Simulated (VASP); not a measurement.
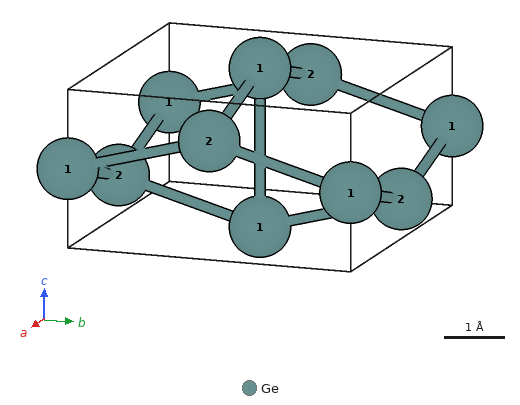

Figure 1. The structure as given in the input (ball-and-stick view of the cell 2 times as large as that of the calculation, set on its symmetry axes, seen slightly off an axis; atoms are numbered from 1 in the order of the input).

## Single-point calculation at one volume of an equation of state, with input and output: Ge

System: Ge (I4₁/amd, 2 atoms in the cell).
Method: Kohn-Sham DFT of a periodic cell, PBE, VASP PAW PBE potentials, recommended, no spin polarisation (VASP 6.6.1).

The structure derives from a Materials Project entry. Its volume is 0.96 times that of the source entry. It belongs to a series of runs on one base structure; here: volume scaled by 0.96.

### OSZICAR
```
N       E                     dE             d eps       ncg     rms          rms(c)
DAV:   1     0.174804563917E+03    0.17480E+03   -0.14032E+04  6068   0.388E+03
DAV:   2     0.146263912579E+02   -0.16018E+03   -0.15499E+03  5322   0.592E+02
DAV:   3    -0.792129227085E+01   -0.22548E+02   -0.22374E+02  5975   0.131E+02
DAV:   4    -0.853043994944E+01   -0.60915E+00   -0.60881E+00  6001   0.253E+01
DAV:   5    -0.853911486743E+01   -0.86749E-02   -0.86747E-02  5900   0.326E+00    0.227E+00
DAV:   6    -0.852490155401E+01    0.14213E-01   -0.17289E-02  7240   0.231E+00    0.129E+00
DAV:   7    -0.851827056073E+01    0.66310E-02   -0.12950E-02  7155   0.175E+00    0.111E-01
DAV:   8    -0.851810051671E+01    0.17004E-03   -0.20174E-03  6713   0.819E-01    0.415E-02
DAV:   9    -0.851810409311E+01   -0.35764E-05   -0.62852E-05  6824   0.116E-01    0.122E-02
DAV:  10    -0.851810323246E+01    0.86065E-06   -0.35619E-06  7049   0.230E-02    0.172E-03
DAV:  11    -0.851810290412E+01    0.32834E-06   -0.11158E-07  4640   0.531E-03    0.349E-04
DAV:  12    -0.851810287153E+01    0.32593E-07   -0.30333E-08  3391   0.309E-03
   1 F= -.85181029E+01 E0= -.85141916E+01  d E =-.782258E-02
```

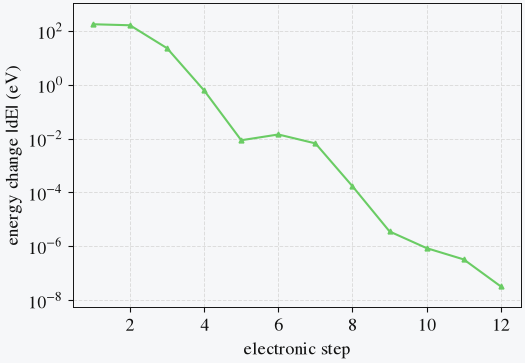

Figure 2. Convergence of the self-consistent field: energy change |dE| against the electronic step. It takes 12 electronic steps.

### Parts of OUTCAR
```
SYSTEM = Ge
   PREC = Accurate
   ENCUT = 520
   EDIFF = 1E-7
   ISMEAR = -1
   LREAL = .False.
   LASPH = .True.
   NELM = 100
   ISIF = 2
   GGA = PE

 Found    126 irreducible k-points:

 Following reciprocal coordinates:
            Coordinates               Weight
  0.000000  0.000000  0.000000      1.000000
  0.090909 -0.000000  0.000000      8.000000
  0.181818 -0.000000  0.000000      8.000000
  0.272727 -0.000000  0.000000      8.000000
  0.363636  0.000000  0.000000      8.000000
  0.454545 -0.000000  0.000000      8.000000
   k-points           NKPTS =    126   k-points in BZ     NKDIM =    126   number of bands    NBANDS=     21
   number of dos      NEDOS =    301   number of ions     NIONS =      2
   total plane-waves  NPLWV =  27000
   dimension x,y,z NGX =    30 NGY =   30 NGZ =   30
   dimension x,y,z NGXF=    60 NGYF=   60 NGZF=   60
   ions per type =               2
   NGX,Y,Z   is equivalent  to a cutoff of  12.96, 12.96, 12.96 a.u.
   NGXF,Y,Z  is equivalent  to a cutoff of  25.93, 25.93, 25.93 a.u.
 SYSTEM =  Ge
   PREC   = accura    normal or accurate (medium, high low for compatibility)
   ISTART =      0    job   : 0-new  1-cont  2-samecut
   ICHARG =      2    charge: 1-file 2-atom 10-const
   ISPIN  =      1    spin polarized calculation?
   LNONCOLLINEAR =      F non collinear calculations
   LSORBIT =      F    spin-orbit coupling
   LASPH  =      T    aspherical Exc in radial PAW
   ENCUT  =  520.0 eV  38.22 Ry    6.18 a.u.   7.15  7.15  7.15*2*pi/ulx,y,z
   NELM   =    100;   NELMIN=  2; NELMDL= -5     # of ELM steps
   EDIFF  = 0.1E-06   stopping-criterion for ELM
   LREAL  =      F    real-space projection
   EDIFFG = 0.1E-05   stopping-criterion for IOM
   NSW    =      0    number of steps for IOM
   IBRION =     -1    ionic relax: 0-MD 1-quasi-New 2-CG
   NFREE  =      0    steps in history (QN), initial steepest desc. (CG)
   ISIF   =      2    stress and relaxation
   ISYM   =      2    0-nonsym 1-usesym 2-fastsym
   POTIM  = 0.5000    time-step for ionic-motion
   TEBEG  =    0.0;   TEEND  =   0.0 temperature during run
   PSTRESS=    0.0 pullay stress
   NELECT =      28.0000    total number of electrons
   NUPDOWN=      -1.0000    fix difference up-down
   EMIN   =  10.00;   EMAX   =-10.00  energy-range for DOS
   EFERMI =   0.00;   METHOD = LEGACY
   ISMEAR =    -1;   SIGMA  =   0.05  broadening in eV -4-tet -1-fermi 0-gaus
   EFERMI_NEDOS =   21; number of points for ismear=-14 and -15
   IALGO  =     38    algorithm
   IMIX   =      4    mixing-type and parameters
     AMIX     =   0.40;   BMIX     =  1.00
     AMIX_MAG =   1.60;   BMIX_MAG =  1.00
  volume/ion in A,a.u.               =      17.78       120.01
  Fermi-wavevector in a.u.,A,eV,Ry     =   1.511639  2.856584 31.090028  2.285053
  Thomas-Fermi vector in A             =   2.621670
   LORBIT       =      0    0 simple, 1 ext, 2 COOP (PROOUT), +10 PAW based schemes
   GGA     = PE    functional components
   LHFCALC =     F    Hartree Fock is set to
   AEXX    =    0.0000 exact exchange contribution
   IVDW    =     0    specifies the selected vdW correction
   LEPSILON=     F    determine dielectric tensor
   LRPA    =     F    only Hartree local field effects (RPA)
 non-spin polarized calculation
  energy-cutoff  :      520.00
  volume of cell :       35.57
 maximum number of plane-waves:       970
 NGX is ok and might be reduce to    30
   NGX = 15   NGY = 15   NGZ = 15

 number of electron      27.9999994 magnetization

 Free energy of the ion-electron system (eV)
  ---------------------------------------------------
  ext. energy  EPLUGINS =         0.00000000
  ---------------------------------------------------
  free energy    TOTEN  =        -8.51810287 eV

  energy without entropy =       -8.51028029  energy(sigma->0) =       -8.51419158

 E-fermi :   7.3106     XC(G=0): -11.5276     alpha+bet :-13.2595

 val. band max:        7.3088362227   @ k =  -0.1818  -0.1818   0.0909
 cond. band min:       7.3109810705   @ k =  -0.1818  -0.4545   0.0909
 fundamental gap:      0.0021448477
 Fermi energy:         7.3106329403

 k-point     1 :       0.0000    0.0000    0.0000
  band No.  band energies     occupation
      1     -17.5367      2.00000
      2     -17.4874      2.00000
      3     -17.4542      2.00000
      4     -17.4528      2.00000
      5     -17.3327      2.00000
      6     -17.3327      2.00000
      7     -17.3257      2.00000
      8     -17.3257      2.00000
      9     -17.2558      2.00000
     10     -17.1827      2.00000
     11      -6.4028      2.00000
     12       3.3392      2.00000
     13       4.8022      2.00000
     14       4.8022      2.00000
     15      10.4591      0.00000
     16      15.1468      0.00000
     17      15.1468      0.00000
     18      15.7480      0.00000
     19      15.9808      0.00000
     20      19.0352      0.00000
     21      20.0235      0.00000

 k-point     2 :       0.0909   -0.0000    0.0000
  band No.  band energies     occupation
      1     -17.5332      2.00000
      2     -17.4751      2.00000
      3     -17.4494      2.00000
      4     -17.4377      2.00000
      5     -17.3426      2.00000
      6     -17.3409      2.00000
      7     -17.3264      2.00000
      8     -17.3259      2.00000
      9     -17.2579      2.00000
     10     -17.1868      2.00000
     11      -6.1940      2.00000
     12       2.9755      2.00000
     13       4.7967      2.00000
     14       5.5552      2.00000
     15      10.8541      0.00000
     16      13.7914      0.00000
     17      14.2818      0.00000
     18      14.8155      0.00000
     19      15.0932      0.00000
     20      18.9008      0.00000
     21      19.5230      0.00000

 k-point     3 :       0.1818   -0.0000    0.0000
  band No.  band energies     occupation
      1     -17.5222      2.00000
      2     -17.4450      2.00000
      3     -17.4364      2.00000
      4     -17.4052      2.00000
      5     -17.3625      2.00000
      6     -17.3476      2.00000
      7     -17.3345      2.00000
      8     -17.3335      2.00000
      9     -17.2640      2.00000
     10     -17.1971      2.00000
     11      -5.5677      2.00000
     12       2.6058      2.00000
     13       4.8423      2.00000
     14       7.0459      1.99001
     15      10.7626      0.00000
     16      11.7058      0.00000
     17      11.9243      0.00000
     18      13.5217      0.00000
     19      14.4439      0.00000
     20      17.2412      0.00000
     21      18.1308      0.00000

 k-point     4 :       0.2727   -0.0000    0.0000
  band No.  band energies     occupation
      1     -17.5076      2.00000
      2     -17.4219      2.00000
      3     -17.4196      2.00000
      4     -17.3937      2.00000
      5     -17.3819      2.00000
      6     -17.3479      2.00000
      7     -17.3384      2.00000
      8     -17.3165      2.00000
      9     -17.2734      2.00000
     10     -17.2106      2.00000
     11      -4.5276      2.00000
     12       2.5315      2.00000
     13       5.0378      2.00000
     14       7.3646      0.50691
     15       8.8528      0.00000
     16       9.6007      0.00000
     17      12.3333      0.00000
     18      12.4862      0.00000
     19      14.1361      0.00000
     20      15.9466      0.00000
     21      18.4846      0.00000

 k-point     5 :       0.3636    0.0000    0.0000
  band No.  band energies     occupation
      1     -17.4953      2.00000
      2     -17.4232      2.00000
      3     -17.4164      2.00000
      4     -17.4069      2.00000
      5     -17.3817      2.00000
      6     -17.3613      2.00000
      7     -17.3074      2.00000
      8     -17.2843      2.00000
      9     -17.2769      2.00000
     10     -17.2244      2.00000
     11      -3.0938      2.00000
     12       2.5229      2.00000
     13       4.8751      2.00000
     14       5.4004      2.00000
     15       7.1739      1.87807
     16      10.8372      0.00000
     17      10.8744      0.00000
     18      12.0936      0.00000
     19      15.3286      0.00000
     20      16.2332      0.00000
     21      19.6307      0.00000

 k-point     6 :       0.4545   -0.0000    0.0000
  band No.  band energies     occupation
      1     -17.4871      2.00000
      2     -17.4362      2.00000
      3     -17.4321      2.00000
      4     -17.4014      2.00000
      5     -17.3711      2.00000
      6     -17.3694      2.00000
      7     -17.2930      2.00000
      8     -17.2761      2.00000
      9     -17.2602      2.00000
     10     -17.2310      2.00000
     11      -1.3976      2.00000
     12       1.2454      2.00000
     13       4.4275      2.00000
     14       5.5877      2.00000
     15       5.7680      2.00000
     16       9.8444      0.00000
     17      11.0042      0.00000
     18      12.8808      0.00000
     19      15.8847      0.00000
     20      18.9094      0.00000
     21      19.7749      0.00000

 [... further k-points ...]

------------------------ aborting loop because EDIFF is reached ----------------------------------------

  FORCE on cell =-STRESS in cart. coord.  units (eV):
  Direction    XX          YY          ZZ          XY          YZ          ZX
  --------------------------------------------------------------------------------------
  -------------------------------------------------------------------------------------
  Total        1.5345691      1.5345691      1.5108956      0.0000000     -0.0000000      0.0000000
  in kB       69.1287690     69.1287690     68.0623322      0.0000000     -0.0000000      0.0000000
  external PRESSURE =      68.7732901 kB  Pullay stress =       0.0000000 kB

 VOLUME and BASIS-vectors are now :
 -----------------------------------------------------------------------------
  energy-cutoff  :      520.00
  volume of cell :       35.57
      direct lattice vectors                 reciprocal lattice vectors
    -2.539695052  2.539695052  1.378526373     0.000000000  0.196874030  0.362706155
     2.539695052 -2.539695052  1.378526373     0.196874030  0.000000000  0.362706155
     2.539695052  2.539695052 -1.378526373     0.196874030  0.196874030  0.000000000

 POSITION                                       TOTAL-FORCE (eV/Angst)
 -----------------------------------------------------------------------------------
      0.00000      0.00000      1.37853        -0.000000     -0.000000      0.000000
      2.53970      0.00000      0.68926         0.000000      0.000000     -0.000000
 -----------------------------------------------------------------------------------
    total drift:                                0.000000     -0.000000      0.000000

  FREE ENERGIE OF THE ION-ELECTRON SYSTEM (eV)
  ---------------------------------------------------
  free  energy   TOTEN  =        -8.5181028715 eV

  energy  without entropy=       -8.5102802892  energy(sigma->0) =       -8.51419158
```

### CONTCAR
```
Ge
   1.00000000000000
    -2.5396950520999999    2.5396950520999999    1.3785263733999999
     2.5396950520999999   -2.5396950520999999    1.3785263733999999
     2.5396950520999999    2.5396950520999999   -1.3785263733999999
  Ge
     2
Direct
     0.5000000000000000    0.5000000000000000    0.0000000000000000
     0.2500000000000000    0.7500000000000000    0.5000000000000000

  0.00000000E+00  0.00000000E+00  0.00000000E+00
  0.00000000E+00  0.00000000E+00  0.00000000E+00
```

This output came from the following input.

### INCAR
```
SYSTEM = Ge
PREC = Accurate
ENCUT = 520
EDIFF = 1E-7
ISMEAR = -1
SIGMA = 0.05
LREAL = .False.
LASPH = .True.
NELM = 100
ALGO = Normal
ISIF = 2
LWAVE = .False.
LCHARG = .False.
GGA = PE
NBANDS = 21
```

### KPOINTS
```
regular mesh
0
Gamma
  11 11 11
  0 0 0
```

### POSCAR
```
Ge
1.0
   -2.5396950521      2.5396950521      1.3785263734
    2.5396950521     -2.5396950521      1.3785263734
    2.5396950521      2.5396950521     -1.3785263734
Ge
2
Direct
    0.5000000000      0.5000000000      0.0000000000
    0.2500000000      0.7500000000      0.5000000000
```

Command:
```bash
cat potpaw_PBE.64/Ge_d/POTCAR > POTCAR
mpirun -np 1 vasp_std > vasp.out
```

### Key numbers

| quantity | value |
| --- | --- |
| outcome | converged |
| space group (tolerance 0.01 Å) | I4₁/amd (141) |
| electrons treated | 28 |
| free energy | −8.5181 eV |
| Fermi energy | 7.311 eV |
| gap on the k-point mesh | none (metallic) |
| pressure | 6.88 GPa |
| largest force (length of the vector) | under 0.001 eV/Å |
| hardware | 1 thread of Intel Xeon (Granite Rapids), 64 GiB of memory available, shared host |
| wall time | 39 s |
| peak memory | 0.21 GiB |

### Notes

The cell is under a pressure of 6.9 GPa at this level, so it is not at its volume of zero pressure.
